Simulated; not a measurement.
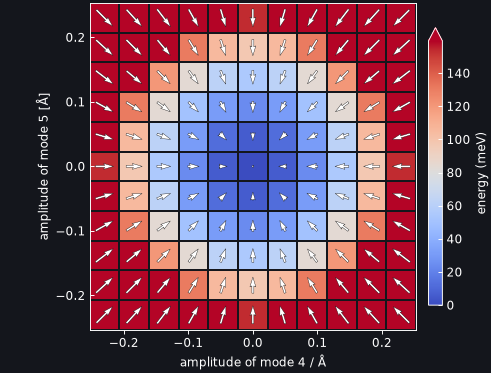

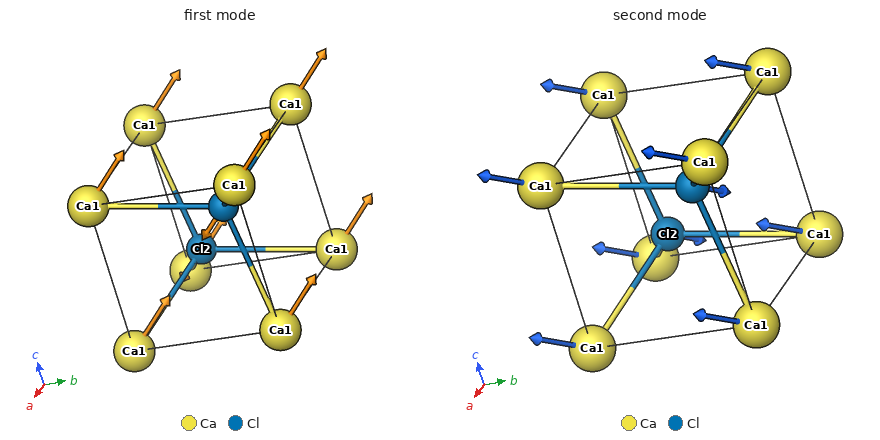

Energy landscape of CaCl₂ (Fm-3m, No. 225; 3 atoms in the cell). The energy is mapped over two normal modes frozen in (zone-centre modes of the 3-atom cell of this scan). First axis: amplitude of mode 4 (157 cm⁻¹), largest displacement. Second axis: amplitude of mode 5 (157 cm⁻¹), largest displacement. Nothing is relaxed (the cell and all other modes fixed). The scan uses an 11 × 11 grid; 21 points were computed and 100 follow by symmetry. Points are written as (first, second). Energies are in meV per cell, from the lowest grid point. Level of theory: DFT r2SCAN, scalar-relativistic, plane waves, PAW. Settings: cutoff 500 eV, k-mesh 6×6×6, gaussian smearing 0.05 eV, no spin polarisation.

Drawn: one coloured cell a grid point, arrows along the force (downhill), their lengths compressed, one colour for all values above the top of the scale. The second picture is the structure at the lowest point

Question: Summarise what can be read from the map.

Answer: The lowest grid point is at (0.000 Å, 0.000 Å). No other kind of well shows on this grid. The highest grid point, (−0.230 Å, −0.230 Å), lies 395 meV above the lowest. The gap on the k-mesh is 5.4 eV at the lowest point and runs from 5.4 to 5.4 eV over the map.

Time for the 21 points that were run: 4.5 min on 1 thread of Arm Neoverse V2, with other jobs on the host.
